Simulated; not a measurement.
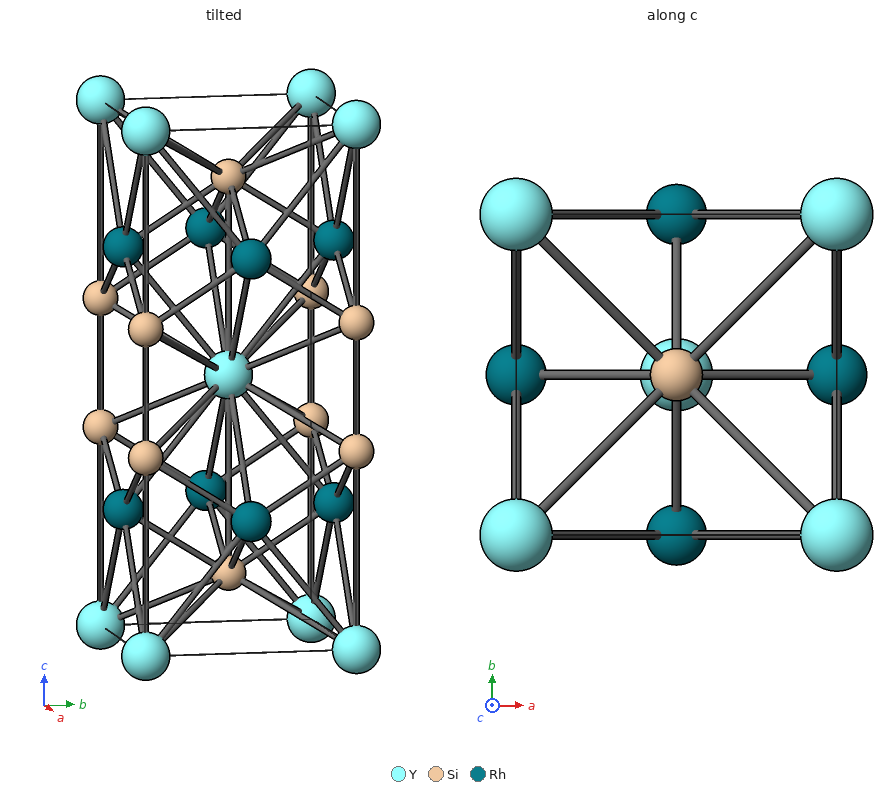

The image is a ball-and-stick drawing of a crystal, viewed slightly off an axis and along the c axis. The lines enclose the conventional unit cell; boundary atoms appear with their images. Cell: a = 4.04 Å, b = 4.04 Å, c = 9.95 Å, α = 90.00°, β = 90.00°, γ = 90.00°.

Provenance: a structure as deposited in the Crystallography Open Database. Earlier steps of the study may have refined or changed the cell and positions. It went into a calculation with the program.

What structure is drawn here?

Answer. The stoichiometry is YSi2Rh2. Space group: I4/mmm (No. 139). Lattice: body-centred tetragonal. Prototype: ThCr₂Si₂ type. With Z = 2, the cell contains 2 Y, 4 Si, 4 Rh. The neighbours of Y are ten Si and eight Rh (about 3.1 to 3.8 Å to Si, 3.2 Å to Rh). Each Si is bonded to five Y, four Rh and one Si (about 3.1 to 3.8 Å to Y, 2.4 Å to Rh, 2.4 Å to Si). Some metal-metal contacts may not be counted. The bonds build a three-dimensional framework.

The numbers come from an electronic-structure code, DFT r2SCAN, scalar-relativistic, plane waves, PAW, using plane waves to 500 eV, k-points about 0.18 Å⁻¹ apart, Gaussian smearing of 0.1 eV, no spin polarisation.

What does the calculation say: metal or gapped?

Answer. No gap: in this calculation bands cross the Fermi level.

How charged are the atoms, by the Bader scheme?

Answer. Y +1.77 e; Si +0.20 e; Rh -1.09 e.

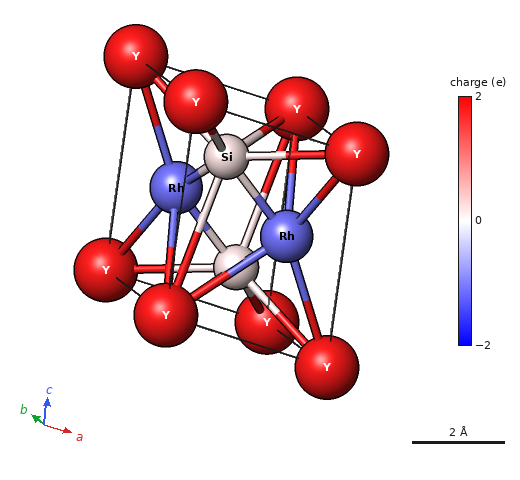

The atoms coloured by those charges. The run's cell of 5 atoms is drawn in a reduced setting, so axes and origin can differ from the first picture.

Do the forces and the stress vanish for this geometry?

Answer. Yes. All forces vanish to within 0.01 eV/Å. The pressure is 0.0 GPa, close to zero.

Run time: the r2SCAN single point behind this (5 atoms in its input) needed 3.9 min of wall time on one thread of Intel Xeon Platinum 8259CL (Skylake/Cascade Lake). The command was `dft run input.yaml --threads 1 --pin off --max-ram 2560MiB --backend cpu --events-out ev --progress --plain --runs-dir out`. The host was shared, and the program was a development build.
